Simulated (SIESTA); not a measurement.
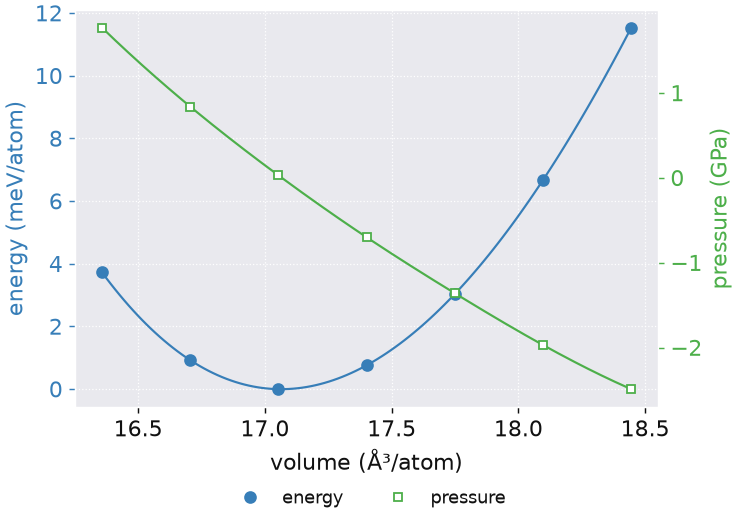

Calculation (SIESTA 5.4.2): DFT in numerical atomic orbitals with pseudopotentials, no spin polarisation; energies at scaled volumes of the given cell, shape and fractions fixed, counted from the fit's minimum, third-order Birch-Murnaghan fit. Level: PBE.

k mesh 7×7×5; occupations Fermi–Dirac; smearing width 0.05 eV; potentials PseudoDojo 0.4 standard, converted to PSML; program settings basis DZP, mesh cutoff 500 Ry.

Cell as given: a = 4.462 Å, b = 4.462 Å, c = 6.055 Å, α = 90.00°, β = 90.00°, γ = 120.00°; 6 atoms.

Figure. Energy and pressure against volume for BaH₂, space group P6_3/mmc (No. 194).

A third-order Birch–Murnaghan fit gives V0 = 17.06 Å³/atom, B0 = 37.9 GPa and B′ = 4.2. The energy is 3.73 meV/atom at volume 16.36 Å³/atom and 11.53 meV/atom at 18.45 Å³/atom; the lowest computed point is at volume 17.05 Å³/atom (0.01 meV/atom), and no other minimum shows. The pressure falls from 1.77 GPa at volume 16.36 Å³/atom to −2.49 GPa at 18.45 Å³/atom, and changes sign near 17.07 Å³/atom.

Keep in mind: the atomic fractions, and in a volume scan the shape, are frozen while scaling, which makes layered, chain and framework solids too stiff.

Time and hardware: the PBE equation of state behind this (6 atoms in its input) took 3.2 min of wall time on one thread of Arm Neoverse V1. The host was shared with other jobs.
